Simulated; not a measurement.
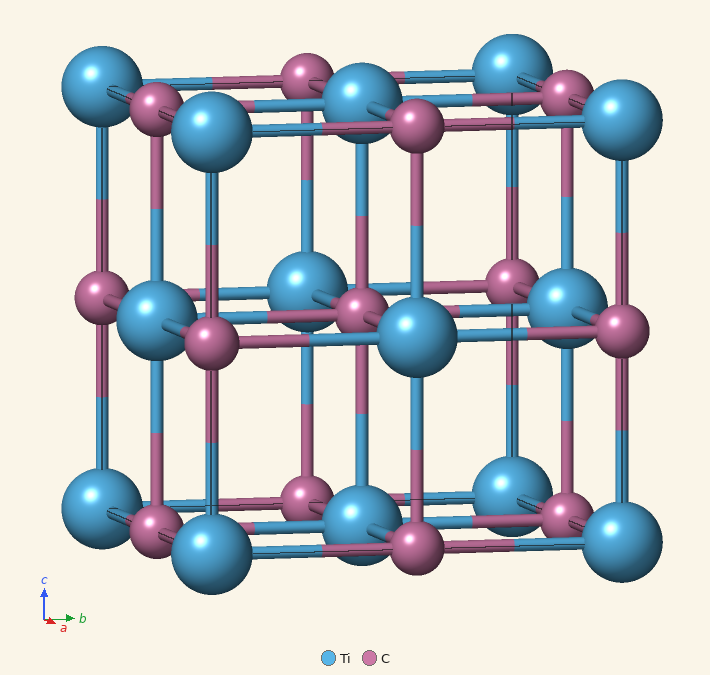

A ball-and-stick rendering, viewed slightly off an axis. Atoms at the boundary of the conventional unit cell (the box) are drawn once for each face, edge or corner they touch. Cell: a = 4.33 Å, b = 4.33 Å, c = 4.33 Å, α = 90.00°, β = 90.00°, γ = 90.00°.

It goes back to a structure as deposited in the Crystallography Open Database. Earlier steps of the study may have refined or changed the cell and positions. A calculation with the program used it as input.

**Characterise what is shown.**

It has the composition TiC. It is face-centred cubic, space group Fm-3m (No. 225). Prototype: rock salt (NaCl type). Cell content: 4 Ti, 4 C, that is 4 formula units. Ti is surrounded by six C in an octahedral arrangement at about 2.2 Å. About every C there are six Ti in an octahedral arrangement at about 2.2 Å. Not all metal-metal contacts are counted. The bonds build a three-dimensional framework.

Run with an electronic-structure code, DFT r2SCAN, scalar-relativistic, plane waves, PAW and these settings: a cutoff energy of 500 eV, k-points about 0.16 Å⁻¹ apart, Gaussian smearing of 0.1 eV, no spin polarisation.

**Predict the gap.**

A metal: bands cross the Fermi level.

**Predict the Bader charges.**

Ti +1.79 e; C -1.79 e.

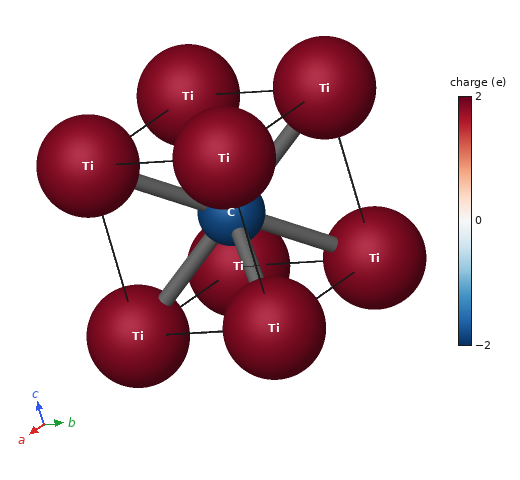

The atoms coloured by those charges. The run's cell of 2 atoms is drawn, so axes and origin can differ from the first picture.

**Are forces and stress small enough to call this relaxed?**

No. All forces vanish to within 0.01 eV/Å. The pressure is -0.9 GPa, so the cell would contract.

Timing: the r2SCAN single point behind this (2 atoms in its input) needed 20 s (wall time) on one thread of Arm Neoverse V2, with a peak memory of 0.39 GiB. The command was `dft run input.yaml --threads 1 --pin off --max-ram 2560MiB --backend cpu --events-out ev --progress --plain --runs-dir out`. The host was shared with other jobs. The program was a development build.
